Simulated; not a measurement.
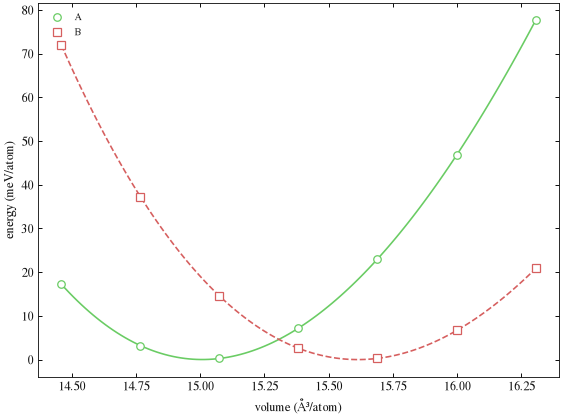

The figure compares two calculations of the energy against volume, each curve from its own zero. The first is for NbRh, space group P4/mmm (No. 123).

The cell holds 2 atoms.

Method: plane-wave DFT, no spin polarisation; energies at scaled volumes of the given cell, shape and fractions fixed, counted from the fit's minimum, third-order Birch-Murnaghan fit. Level: LDA.

```csv
setting,value
k mesh,9×9×7
occupations,Fermi–Dirac
smearing width,0.05 eV
potentials,built-in PAW
wave cutoff,420 eV
density cutoff,1680 eV
```

In the second, the level changes from LDA to r2SCAN. The second calculation uses wave cutoff 500.0 eV.

Question: Which of A and B is the second calculation, and what did the change do?

Answer: B. The equilibrium volume rises from 15.01 to 15.61 Å³/atom (+4.0 %) and the bulk modulus falls from 258 to 235 GPa (−8.9 %).

For both, limits of the calculation: the atomic fractions, and in a volume scan the shape, are frozen while scaling, which makes layered, chain and framework solids too stiff.

V0 and the bulk modulus come from third-order Birch–Murnaghan fits.

Wall time of the runs with 2 atoms in the input: LDA single point (7 runs), 1.2 to 1.8 s each; r2SCAN single point (7 runs), 3.4 to 4.9 s each; LDA equation of state, 11 s; r2SCAN equation of state, 27 s. They ran on 2 threads of AMD EPYC (Zen 3). Each time covers all that its run computed. The hosts were shared, so the times are rough. The program was a development build.
